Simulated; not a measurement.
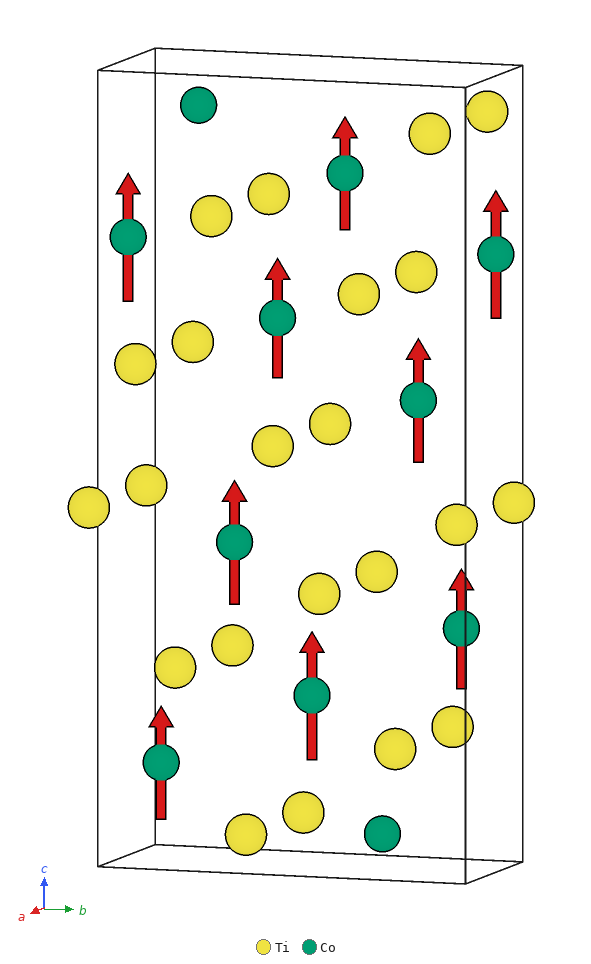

This spheres-only model is shown slightly off an axis. Lines trace the edges of the simulation cell. Arrows are the site magnetic moments above 0.25 μB; longer means larger, and red and blue are up and down (without spin-orbit coupling the axis itself is arbitrary).

This is the state reached for TiCo. Results below were computed with an electronic-structure code, DFT PBE, scalar-relativistic, plane waves, PAW; the settings were a plane-wave cutoff of 420 eV, a 12×6×3 sampling of the Brillouin zone, Gaussian smearing of 0.1 eV, collinear spins.

What is the magnetic arrangement?

Parallel main moments (within this cell). Site moments: 8 Co +0.3 to +0.6 μB. The net spin moment of the whole cell is 2.8 μB, including what lies between the atoms and on sites without an arrow.

Provenance: a structure based on an entry of the Materials Project. It was relaxed with DFT PBE, scalar-relativistic, plane waves, PAW under a constraint or pressure on the cell, so some stress remains.

The PBE cell relaxation behind this (20 atoms in its input) took 34 min of wall time on 4 threads of Intel Xeon 6975P-C (Granite Rapids), with a peak memory of 4.3 GiB. The host was shared, so the time is rough. The program was a development build.
